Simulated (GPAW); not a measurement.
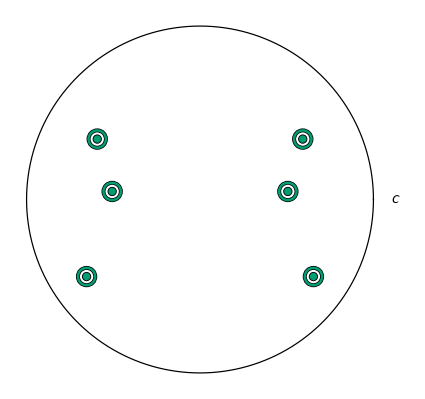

Stereographic projection: filled dots lie in the upper hemisphere, open rings in the lower. The a axis points at the viewer. The poles are all faces of one general form. Computed from the symmetry operations of a computed or model structure of composition TiS.

> Name the crystal class.

-6m2 (D3h), order 12, hexagonal system: one −6 axis, three twofold axes, four mirror planes.

> Which physical properties does it allow?

It is not centrosymmetric; not polar, but piezoelectricity is allowed; it is not chiral.

Time and hardware: a run of the PBE single point behind this (2 atoms in its input) needed 11 s of wall time on one thread of Intel Xeon Platinum 8488C (Sapphire Rapids). The host was shared, so the time is rough.
